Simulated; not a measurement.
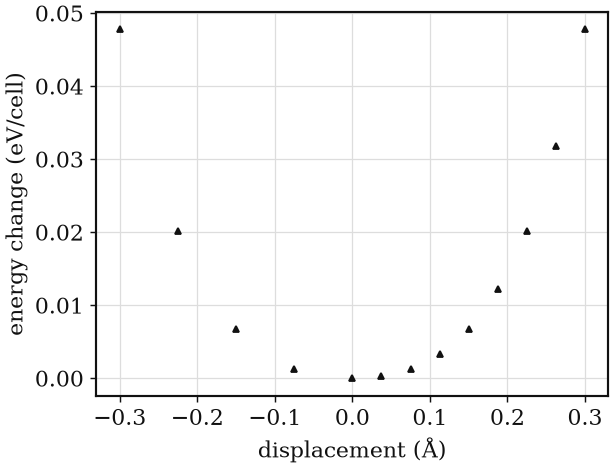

The plot gives the computed energy change against displacement for PbSe, space group Fm-3m (No. 225).

Structure:
```xyz
2
Lattice="0.0000 3.0621 3.0621 3.0621 0.0000 3.0621 3.0621 3.0621 0.0000" Properties=species:S:1:pos:R:3 pbc="T T T"
Pb    0.0000    0.0000    0.0000
Se    3.0621    3.0621    3.0621
```

How it was computed, with an electronic-structure code: all atoms of one element of a crystal moved along a line, all else fixed, by plane-wave density functional theory with PAW datasets, free energies less that of the undisturbed cell, pressure positive in compression; scalar-relativistic. Level: r2SCAN, no spin polarisation.

- wave cutoff: 500 eV
- k mesh: 10×10×10
- occupations: Gaussian
- smearing width: 0.05 eV
- k shift: (0, 0, 0) (mesh steps)
- start: as given
- moved element: Se
- direction: (1, 0, 0) (Cartesian unit vector)

The points at displacement −0.225, −0.075, 0.15 and 0.3 follow from computed ones by symmetry.

From this curve and the settings, what does the calculation give for the force along the direction (sum over moved atoms), pressure and gap on the k mesh at the same points?

The force along the direction (sum over moved atoms) falls from 0.4958 eV/Å at displacement −0.3000 Å to −0.4958 eV/Å at 0.3000 Å, and changes sign near 0.000 Å. The pressure goes from 2.827 GPa at displacement −0.3000 Å to 2.827 GPa at 0.3000 Å, not monotonically, with a low of 1.427 GPa at 0.0000 Å. The gap on the k mesh stays open and runs from 1.106 eV at displacement −0.3000 Å to 1.106 eV at 0.3000 Å, with its least value, 0.577 eV, at 0.0000 Å.

| displacement (Å) | force along the direction (sum over moved atoms) (eV/Å) | pressure (GPa) | gap on the k mesh (eV) |
| --- | --- | --- | --- |
| −0.3000 | 0.4958 | 2.827 | 1.106 |
| −0.2250 | 0.2580 | 2.192 | 0.912 |
| −0.1500 | 0.1147 | 1.760 | 0.744 |
| −0.0750 | 0.0391 | 1.509 | 0.623 |
| 0.0000 | 0.0000 | 1.427 | 0.577 |
| 0.0375 | −0.0172 | 1.447 | 0.589 |
| 0.0750 | −0.0391 | 1.509 | 0.623 |
| 0.1125 | −0.0703 | 1.612 | 0.676 |
| 0.1500 | −0.1147 | 1.760 | 0.744 |
| 0.1875 | −0.1761 | 1.952 | 0.824 |
| 0.2250 | −0.2580 | 2.192 | 0.912 |
| 0.2625 | −0.3635 | 2.483 | 1.007 |
| 0.3000 | −0.4958 | 2.827 | 1.106 |

Note: reference crystal is not relaxed.

Run times: 9 of the runs behind this (r2SCAN single point; inputs of 2 atoms) took 9.7 to 36 s of wall time each (median 27 s), on one thread of Arm Neoverse V1. Launch command: `dft run input.yaml --threads 1 --pin off --max-ram 2560MiB --backend cpu --events-out ev --progress --plain --runs-dir out`. The hosts were shared, so the times are rough. The program was a development build.
